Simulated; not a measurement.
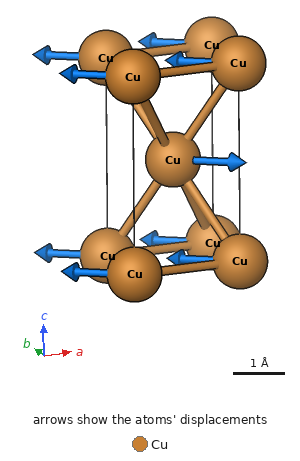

Lattice vibrations of crystalline Cu, space group I4/mmm (No. 139), at the zone centre of a doubled cell. The levels lie at 45, 176, 260 cm⁻¹. One mode is drawn. The blue arrows give the relative displacements of the atoms. A ball-and-stick model of the cell of the calculation, seen slightly off an axis.

These are results of an electronic-structure code, DFT r2SCAN, scalar-relativistic, plane waves, PAW, not measurements. (plane-wave cutoff 500 eV; k-point mesh 20 × 20 × 12; occupations gaussian; smearing width 0.15 eV; no spin polarisation)

**To which level does it belong?**

The level at 176 cm⁻¹. This is a non-degenerate mode, level 2 of 3, counted from below (the three translations aside). All motion is along [1 −1 0] of the drawn cell; atoms of one kind move against one another, with no net shift of their sublattice. It changes sign from one half of the doubled cell to the other: it belongs to the zone boundary, q = (0, 1/2, 0) in the reciprocal vectors of the undoubled cell.

Run time: the r2SCAN phonon run behind this needed 8.1 min of wall time on 2 threads of Intel Xeon at 2.5 GHz (Skylake/Cascade Lake), with a peak memory of 2 GiB. The host was shared, so the time is rough. The program was a development build.
